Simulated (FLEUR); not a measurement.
# BiTe (Fm-3m) in FLEUR: convergence with fermiSmearingEnergy

Aim: find how far fermiSmearingEnergy must go before the results for BiTe settle, at PBE. This setting moves, with any that are tied to it; all else stays.

Everything below comes from runs of FLEUR MaX-R8.1 (later development tree). Logs are shortened: lines on timing, memory, paths and dates and some standing lists are left out, and cuts for length are marked.

### Step 1. Starting point

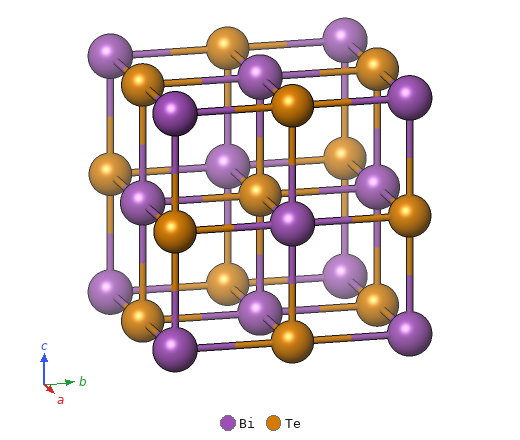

The structure, seen slightly off an axis (bismuth purple, tellurium orange).

### Step 2. With fermiSmearingEnergy 0.4 eV

inp.xml reads:

```xml
<?xml version="1.0" encoding="UTF-8" standalone="no"?>
<fleurInput fleurInputVersion="0.39">
   <comment>
      BiTe                                                                                                
   </comment>
   <calculationSetup>
      <cutoffs Kmax="4.1" Gmax="12.7" GmaxXC="12.7" numbands="0"/>
      <scfLoop itmax="60" minDistance="0.00001" maxIterBroyd="15" imix="Anderson" alpha="0.05" precondParam="0.0" spinf="2.0" sdNocoIR="T"/>
      <coreElectrons ctail="T" frcor="F" kcrel="0" coretail_lmax="0"/>
      <xcFunctional name="pbe" relativisticCorrections="F"/>
      <magnetism jspins="1"/>
      <soc l_soc="F" theta="0.0" phi="0.0" spav="F"/>
      <expertModes spex="0" secvar="F"/>
      <geometryOptimization l_f="T" forcealpha="1.0" forcemix="BFGS" epsdisp="0.0005" epsforce="0.0002"/>
      <ldaU l_linMix="F" mixParam="0.05" spinf="1.0"/>
   </calculationSetup>
   <cell>
      <bzIntegration valenceElectrons="43.0" mode="hist" fermiSmearingEnergy="0.01469973">
         <kPointListSelection listName="default-1"/>
         <!-- k-points included here -->
         <xi:include xmlns:xi="http://www.w3.org/2001/XInclude" href="kpts.xml"> </xi:include>
      </bzIntegration>
      <!-- symmetry operations included here -->
      <xi:include xmlns:xi="http://www.w3.org/2001/XInclude" href="sym.xml"> </xi:include>
      <bulkLattice scale="1.0">
         <bravaisMatrix>
            <row-1>    0.0000000000000000     6.1132640130809994     6.1132640130809994</row-1>
            <row-2>    6.1132640130809994     0.0000000000000000     6.1132640130809994</row-2>
            <row-3>    6.1132640130809994     6.1132640130809994     0.0000000000000000</row-3>
         </bravaisMatrix>
      </bulkLattice>
   </cell>
   <atomSpecies>
      <species name="Bismuth (Bi)" element="Bi" atomicNumber="83">
         <mtSphere radius="2.66" gridPoints="879" logIncrement="0.015"/>
         <atomicCutoffs lmax="10" lnonsphr="10"/>
         <electronConfig flipSpins="F">
            <coreConfig>(1s1/2) (2s1/2) (2p1/2) (2p3/2) (3s1/2) (3p1/2) (3p3/2) (4s1/2) (3d3/2) (3d5/2) (4p1/2) (4p3/2) (5s1/2) (4d3/2) (4d5/2) (4f5/2) (4f7/2)</coreConfig>
            <valenceConfig>(5p1/2) (5p3/2) (6s1/2) (5d3/2) (5d5/2) (6p1/2) (6p3/2)</valenceConfig>
            <stateOccupation state="(6p1/2)" spinUp="0.500000" spinDown="0.500000"/>
            <stateOccupation state="(6p3/2)" spinUp="1.000000" spinDown="1.000000"/>
         </electronConfig>
         <energyParameters s="6" p="6" d="5" f="5"/>
         <lo type="SCLO" l="1" n="5" eDeriv="0"/>
         <lo type="SCLO" l="1" n="5" eDeriv="1"/>
         <lo type="SCLO" l="0" n="6" eDeriv="2"/>
         <lo type="SCLO" l="2" n="5" eDeriv="2"/>
         <lo type="SCLO" l="3" n="5" eDeriv="2"/>
      </species>
      <species name="Tellurium (Te)" element="Te" atomicNumber="52">
         <mtSphere radius="2.66" gridPoints="879" logIncrement="0.015"/>
         <atomicCutoffs lmax="10" lnonsphr="10"/>
         <electronConfig flipSpins="F">
            <coreConfig>(1s1/2) (2s1/2) (2p1/2) (2p3/2) (3s1/2) (3p1/2) (3p3/2) (4s1/2) (3d3/2) (3d5/2)</coreConfig>
            <valenceConfig>(4p1/2) (4p3/2) (5s1/2) (4d3/2) (4d5/2) (5p1/2) (5p3/2)</valenceConfig>
            <stateOccupation state="(5p1/2)" spinUp="0.666667" spinDown="0.666667"/>
            <stateOccupation state="(5p3/2)" spinUp="1.333333" spinDown="1.333333"/>
         </electronConfig>
         <energyParameters s="5" p="5" d="5" f="4"/>
         <lo type="SCLO" l="1" n="4" eDeriv="0"/>
         <lo type="SCLO" l="1" n="4" eDeriv="1"/>
         <lo type="SCLO" l="2" n="4" eDeriv="0"/>
         <lo type="SCLO" l="2" n="4" eDeriv="1"/>
         <lo type="SCLO" l="0" n="5" eDeriv="2"/>
         <lo type="SCLO" l="3" n="4" eDeriv="2"/>
      </species>
   </atomSpecies>
   <atomGroups>
      <atomGroup species="Bismuth (Bi)">
         <relPos label="                   1">.0000000000 .0000000000 .0000000000</relPos>
         <force calculate="T" relaxXYZ="TTT"/>
      </atomGroup>
      <atomGroup species="Tellurium (Te)">
         <relPos label="                   2">1.000/2.000 1.000/2.000 1.000/2.000</relPos>
         <force calculate="T" relaxXYZ="TTT"/>
      </atomGroup>
   </atomGroups>
   <output dos="F" band="F" slice="F">
      <checks vchk="F" cdinf="F"/>
      <bandDOS minEnergy="-.5*Htr" maxEnergy="0.5*Htr" sigma="0.015" storeEVData="T"/>
      <vacuumDOS vacdos="F" integ="F" star="F" nstars="0" locx1="0.0" locy1="0.0" locx2="0.0" locy2="0.0" nstm="0" tworkf="0.0"/>
      <unfoldingBand unfoldBand="F" supercellX="1" supercellY="1" supercellZ="1"/>
      <plotting iplot="0" polar="F">
         <plot TwoD="T" vec1="  1.0  0.0  0.0" vec2="  0.0  1.0  0.0" vec3="  0.0  0.0  1.0" zero="  0.0  0.0  0.0" file="plot"/>
      </plotting>
      <chargeDensitySlicing numkpt="0" minEigenval="0.0" maxEigenval="0.0" nnne="0" pallst="F"/>
      <specialOutput eonly="F"/>
      <moessbauerParams electricFieldGradient="T" isomerShift="T" coreHyperfine="T" valenceHyperfine="T"/>
      <magneticCircularDichroism mcd="F" energyLo="-10.0" energyUp="0.0"/>
   </output>
  <!-- We include the file relax.xml here to enable relaxations (see documentation) -->
  <xi:include xmlns:xi="http://www.w3.org/2001/XInclude" href="relax.xml"> <xi:fallback/> </xi:include>
</fleurInput>
```

crystal.txt reads:

```
BiTe
&input cartesian=F /
0.0000000000  3.2350000000  3.2350000000
3.2350000000  0.0000000000  3.2350000000
3.2350000000  3.2350000000  0.0000000000
1.8897261246
1.0 1.0 1.0

2
83 0.0000000000  0.0000000000  0.0000000000
52 0.5000000000  0.5000000000  0.5000000000

&kpt div1=6 div2=6 div3=6 gamma=T /
```

Potentials or basis: all-electron, FLAPW.

The run is started by

```
$ inpgen -f crystal.txt -profile fastHighL
$ # inp.xml edited to the form shown
$ fleur_MPI
```

What it wrote:

```text
Welcome to FLEUR        (www.flapw.de)
      MaX-Release 8.1          (www.max-centre.eu)

 ========== k-point set info ==========
 Selected k-point list: default-1
 k-point list type: mesh
 6 x 6 x 6
 Number of k points: 16

 ------------Calculation Setup---------------------------
 Number of MPI-tasks      :            1
 Number of PE/node        :            1
 Number of OMP-threads    :            1
 Most efficient MPI parallelization for:
           1           2           4           8          16
 Additional eigenvalue parallelization possible
 Number of basis functions:          628
 Approximate size of matrices (H+S) per k-point:         0.006 GB
 --------------------------------------------------------
 Iteration:     1   Distance:       8.84779304 me/bohr^3
 Iteration:     2   Distance:       8.30867412 me/bohr^3
 Iteration:     3   Distance:       3.07812117 me/bohr^3
 Iteration:     4   Distance:       0.83209889 me/bohr^3
 Iteration:     5   Distance:       0.63154469 me/bohr^3
 Iteration:     6   Distance:       0.08420261 me/bohr^3
 Iteration:     7   Distance:       0.03681327 me/bohr^3
 Iteration:     8   Distance:       0.02682138 me/bohr^3
 Iteration:     9   Distance:       0.00238104 me/bohr^3
 Iteration:    10   Distance:       0.00096324 me/bohr^3
 Iteration:    11   Distance:       0.00036193 me/bohr^3
 Iteration:    12   Distance:       0.00006145 me/bohr^3
 Iteration:    13   Distance:       0.00000801 me/bohr^3

 ********************************************************************
 Run finished successfully
 Stop message:
   Structural relaxation: Done
 ********************************************************************
```

out.xml (last iteration):

```text
<iteration numberForCurrentRun="   14" overallNumber="   14">
         <energyParameters units="Htr">
            <atomicEP atomType="1" spin="1" branch="6s" branchLowest="-5.38" branchHighest="0.38" value="-0.1571331447"/>
            <atomicEP atomType="1" spin="1" branch="6p" branchLowest="-3.11" branchHighest="1.23" value="0.1686174440"/>
            <atomicEP atomType="1" spin="1" branch="5d" branchLowest="-15.36" branchHighest="-0.54" value="-0.5495891877"/>
            <atomicEP atomType="1" spin="1" branch="5f" branchLowest="-5.20" branchHighest="1.72" value="0.5245117953"/>
            <loAtomicEP atomType="1" spin="1" branch="5p" branchLowest="-24.59" branchHighest="-3.11" value="-3.1836811295"/>
            <loAtomicEP atomType="1" spin="1" branch="5p" branchLowest="-24.59" branchHighest="-3.11" value="-3.1836811295"/>
            <loAtomicEP atomType="1" spin="1" branch="6s" branchLowest="-5.38" branchHighest="0.38" value="-0.1571331447"/>
            <loAtomicEP atomType="1" spin="1" branch="5d" branchLowest="-15.36" branchHighest="-0.54" value="-0.5862902072"/>
            <loAtomicEP atomType="1" spin="1" branch="5f" branchLowest="-5.20" branchHighest="1.72" value="0.5244951345"/>
            <atomicEP atomType="2" spin="1" branch="5s" branchLowest="-5.61" branchHighest="0.30" value="-0.1670579358"/>
            <atomicEP atomType="2" spin="1" branch="5p" branchLowest="-3.78" branchHighest="0.93" value="0.1338605538"/>
            <atomicEP atomType="2" spin="1" branch="5d" branchLowest="-1.10" branchHighest="2.02" value="0.3828346295"/>
            <atomicEP atomType="2" spin="1" branch="4f" branchLowest="-9.99" branchHighest="1.53" value="0.5412836592"/>
            <loAtomicEP atomType="2" spin="1" branch="4p" branchLowest="-29.09" branchHighest="-3.78" value="-3.7896362159"/>
            <loAtomicEP atomType="2" spin="1" branch="4p" branchLowest="-29.09" branchHighest="-3.78" value="-3.7896362159"/>
            <loAtomicEP atomType="2" spin="1" branch="4d" branchLowest="-20.14" branchHighest="-1.10" value="-1.1046137976"/>
            <loAtomicEP atomType="2" spin="1" branch="4d" branchLowest="-20.14" branchHighest="-1.10" value="-1.1046137976"/>
            <loAtomicEP atomType="2" spin="1" branch="5s" branchLowest="-5.61" branchHighest="0.30" value="-0.1670579358"/>
            <loAtomicEP atomType="2" spin="1" branch="4f" branchLowest="-9.99" branchHighest="1.53" value="0.5412836642"/>
         </energyParameters>
         <eigenvalues>
            <eigenvaluesAt spin="1" ikpt="1" k_x="0.00000000" k_y="0.00000000" k_z="0.00000000">
                      -3.7780820267       -3.7780820267       -3.7780820267       -3.1108413533       -3.1108413533
                      -3.1108413533       -1.1077803547       -1.1077803547       -1.1077239939       -1.1077239939
                      -1.1077239939       -0.5909489729       -0.5909489729       -0.5908446433       -0.5908446433
                      -0.5908446433       -0.2362714994       -0.0379194225        0.1673920102        0.1673920102
                       0.1673920102        0.3398137975        0.3398137975        0.3398137975        0.4331093725
                       0.4331093725        0.4331093725        0.4855075324        0.5012111958        0.5075239548
                       0.5075239548        0.8842621184        0.8842621184
            </eigenvaluesAt>
[... 83 lines left out ...]
               <shell n="4" l="1" isomerShift="2289.09935"/>
               <shell n="5" l="0" isomerShift="5488.15192"/>
               <shell n="4" l="2" isomerShift="0.00105"/>
               <shell n="4" l="3" isomerShift="0.00000"/>
            </coreIsomerShift>
            <coreIsomerShift atomType="2" isTotal="232178.46075">
               <shell n="1" l="0" isomerShift="201660.32090"/>
               <shell n="2" l="0" isomerShift="24008.84857"/>
               <shell n="2" l="1" isomerShift="632.51425"/>
               <shell n="3" l="0" isomerShift="4745.15214"/>
               <shell n="3" l="1" isomerShift="135.56194"/>
               <shell n="4" l="0" isomerShift="996.06292"/>
               <shell n="3" l="2" isomerShift="0.00003"/>
            </coreIsomerShift>
            <isomerShift atomType="1" nucleusRadius="0.0001402" averageDensity="3261910.33906"/>
            <isomerShift atomType="2" nucleusRadius="0.0001189" averageDensity="232300.33228"/>
            <electricFieldGradient atomType="1" VXX="0.00000" VYY="0.00000" VZZ="0.00000" asymParam="0.00000">
            </electricFieldGradient>
            <electricFieldGradient atomType="2" VXX="0.00000" VYY="0.00000" VZZ="0.00000" asymParam="0.00000">
            </electricFieldGradient>
         </moessbauerParams>
         <totalEnergy                                    value="   -28377.9604788725" units="Htr">
            <sumOfEigenvalues                            value="   -17501.1997299594">
               <coreElectrons value="-17443.3986759578"/>
               <valenceElectrons value="-57.8010540016"/>
            </sumOfEigenvalues>
            <densityCoulombPotentialIntegral value="-49178.2806942168"/>
            <densityEffectivePotentialIntegral value="-49930.0665396443"/>
            <chargeDenXCDenIntegral value="-574.8472826435"/>
            <FockExchangeEnergyValence value="0.0000000000"/>
            <FockExchangeEnergyCore value="0.0000000000"/>
            <atomTypeDependentContributions atomType="1">
               <electronNucleiInteractionDifferentMTs value="27333.9608427788"/>
               <MadelungTerm value="-43.2179275169"/>
            </atomTypeDependentContributions>
            <atomTypeDependentContributions atomType="2">
               <electronNucleiInteractionDifferentMTs value="8240.6596716513"/>
               <MadelungTerm value="-25.0012168585"/>
            </atomTypeDependentContributions>
            <tkbTimesEntropy value="0.0222687990"/>
            <freeEnergy value="-28377.9827476714"/>
            <extrapolationTo0K value="-28377.9716132719"/>
         </totalEnergy>
         <totalForcesOnRepresentativeAtoms units="Htr/bohr">
            <forceTotal atomType="1" x="0.000000" y="0.000000" z="0.000000" F_x="0.00000000" F_y="0.00000000" F_z="0.00000000"/>
            <forceTotal atomType="2" x="6.113264" y="6.113264" z="6.113264" F_x="0.00000000" F_y="0.00000000" F_z="0.00000000"/>
         </totalForcesOnRepresentativeAtoms>
      </iteration>
```

It took 62 s on 1 thread of Arm Neoverse V1, shared host; peak memory 0.07 GiB.

Results:

* Free energy: -772204.2494 eV
* Band gap on the k mesh: none (metal or under the smearing width)
* Valence electrons inside the program's atomic spheres: Bi 18.75; Te 20.06 (radii Bi 2.66, Te 2.66 bohr)

### Step 3. With fermiSmearingEnergy 0.3 eV

inp.xml, as its differences from that of step 2:

```diff
@@ -17,3 +17,3 @@
    <cell>
-      <bzIntegration valenceElectrons="43.0" mode="hist" fermiSmearingEnergy="0.01469973">
+      <bzIntegration valenceElectrons="43.0" mode="hist" fermiSmearingEnergy="0.01102480">
          <kPointListSelection listName="default-1"/>
```

crystal.txt is that of step 2.

Potentials or basis: all-electron, FLAPW.

The run is started by

```
$ inpgen -f crystal.txt -profile fastHighL
$ # inp.xml edited to the form shown
$ fleur_MPI
```

Wall time 66 s (1 thread of Arm Neoverse V1, shared host); peak memory 0.07 GiB.

Results:

| Property | Result |
| --- | --- |
| Free energy | -772204.1134 eV |
| Band gap on the k mesh | none (metal or under the smearing width) |
| Valence electrons inside the program's atomic spheres | Bi 18.75; Te 20.06 (radii Bi 2.66, Te 2.66 bohr) |

### Step 4. With fermiSmearingEnergy 0.2 eV

inp.xml, as its differences from that of step 3:

```diff
@@ -17,3 +17,3 @@
    <cell>
-      <bzIntegration valenceElectrons="43.0" mode="hist" fermiSmearingEnergy="0.01102480">
+      <bzIntegration valenceElectrons="43.0" mode="hist" fermiSmearingEnergy="0.00734986">
          <kPointListSelection listName="default-1"/>
```

crystal.txt is that of step 3.

The run is started by

```
$ inpgen -f crystal.txt -profile fastHighL
$ # inp.xml edited to the form shown
$ fleur_MPI
```

Wall time 67 s (1 thread of Arm Neoverse V1, shared host); peak memory 0.07 GiB.

What came out:

```
Free energy                                           : -772204.0088 eV
Band gap on the k mesh                                : none (metal or under the smearing width)
Valence electrons inside the program's atomic spheres : Bi 18.75; Te 20.06 (radii Bi 2.66, Te 2.66 bohr)
```

### Step 5. With fermiSmearingEnergy 0.1 eV

inp.xml, as its differences from that of step 4:

```diff
@@ -17,3 +17,3 @@
    <cell>
-      <bzIntegration valenceElectrons="43.0" mode="hist" fermiSmearingEnergy="0.00734986">
+      <bzIntegration valenceElectrons="43.0" mode="hist" fermiSmearingEnergy="0.00367493">
          <kPointListSelection listName="default-1"/>
```

crystal.txt is that of step 4.

The run is started by

```
$ inpgen -f crystal.txt -profile fastHighL
$ # inp.xml edited to the form shown
$ fleur_MPI
```

Run time: 66 s. Hardware: 1 thread of Arm Neoverse V1, shared host; peak memory 0.07 GiB.

Results:

| Property | Result |
| --- | --- |
| Free energy | -772203.9382 eV |
| Band gap on the k mesh | none (metal or under the smearing width) |
| Valence electrons inside the program's atomic spheres | Bi 18.75; Te 20.05 (radii Bi 2.66, Te 2.66 bohr) |

### Step 6. With fermiSmearingEnergy 0.05 eV

inp.xml, as its differences from that of step 5:

```diff
@@ -17,3 +17,3 @@
    <cell>
-      <bzIntegration valenceElectrons="43.0" mode="hist" fermiSmearingEnergy="0.00367493">
+      <bzIntegration valenceElectrons="43.0" mode="hist" fermiSmearingEnergy="0.00183747">
          <kPointListSelection listName="default-1"/>
```

crystal.txt is that of step 5.

Potentials or basis: all-electron, FLAPW.

The run is started by

```
$ inpgen -f crystal.txt -profile fastHighL
$ # inp.xml edited to the form shown
$ fleur_MPI
```

Wall time 65 s (1 thread of Arm Neoverse V1, shared host); peak memory 0.07 GiB.

What came out:

```
Free energy                                           : -772203.9151 eV
Band gap on the k mesh                                : none (metal or under the smearing width)
Valence electrons inside the program's atomic spheres : Bi 18.75; Te 20.05 (radii Bi 2.66, Te 2.66 bohr)
```

### Step 7. With fermiSmearingEnergy 0.025 eV

inp.xml, as its differences from that of step 6:

```diff
@@ -17,3 +17,3 @@
    <cell>
-      <bzIntegration valenceElectrons="43.0" mode="hist" fermiSmearingEnergy="0.00183747">
+      <bzIntegration valenceElectrons="43.0" mode="hist" fermiSmearingEnergy="0.00091873">
          <kPointListSelection listName="default-1"/>
```

crystal.txt is that of step 6.

The run is started by

```
$ inpgen -f crystal.txt -profile fastHighL
$ # inp.xml edited to the form shown
$ fleur_MPI
```

Wall time 65 s (1 thread of Arm Neoverse V1, shared host); peak memory 0.07 GiB.

Results:

* Free energy: -772203.9073 eV
* Band gap on the k mesh: none (metal or under the smearing width)
* Valence electrons inside the program's atomic spheres: Bi 18.75; Te 20.06 (radii Bi 2.66, Te 2.66 bohr)

### Step 8. With fermiSmearingEnergy 0.01 eV

inp.xml, as its differences from that of step 7:

```diff
@@ -17,3 +17,3 @@
    <cell>
-      <bzIntegration valenceElectrons="43.0" mode="hist" fermiSmearingEnergy="0.00091873">
+      <bzIntegration valenceElectrons="43.0" mode="hist" fermiSmearingEnergy="0.00036749">
          <kPointListSelection listName="default-1"/>
```

crystal.txt is that of step 7.

The run is started by

```
$ inpgen -f crystal.txt -profile fastHighL
$ # inp.xml edited to the form shown
$ fleur_MPI
```

Run time: 64 s. Hardware: 1 thread of Arm Neoverse V1, shared host; peak memory 0.07 GiB.

Results:

```yaml
Free_energy: -772203.9046 eV
Band_gap_on_the_k_mesh: none (metal or under the smearing width)
Valence_electrons_inside_the_program's_atomic_spheres: Bi 18.75; Te 20.06 (radii Bi 2.66, Te 2.66 bohr)
```

### Step 9. Summary

| fermiSmearingEnergy | energy less the tightest run, at zero smearing (meV/atom) | SCF cycles | CPU time (s) | peak memory (GiB) |
| --- | --- | --- | --- | --- |
| 0.4 eV | -21.20 | 14 | 62 | 0.07 |
| 0.3 eV | -14.60 | 15 | 66 | 0.07 |
| 0.2 eV | -8.50 | 15 | 67 | 0.07 |
| 0.1 eV | -3.57 | 15 | 66 | 0.07 |
| 0.05 eV | -0.92 | 15 | 65 | 0.07 |
| 0.025 eV | -0.11 | 15 | 65 | 0.07 |
| 0.01 eV | 0.00 | 15 | 64 | 0.07 |

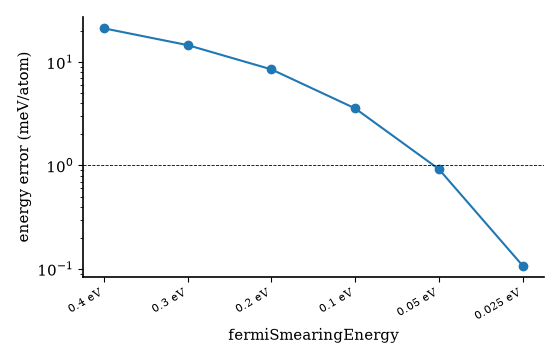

Size of the energy error against the tightest run, which is left out; errors under 0.01 meV/atom are drawn at 0.01, and the dashed line marks 1 meV/atom.

Against the tightest run, the energy stays within 1 meV/atom from 0.05 eV on. Narrower smearing needs a denser k mesh, so at a fixed mesh the narrowest width isn't the most accurate. The tightest run that finished is the yardstick and may itself not be fully converged.

Caveats: spin-orbit coupling is left out, which moves the levels of the heavy elements.
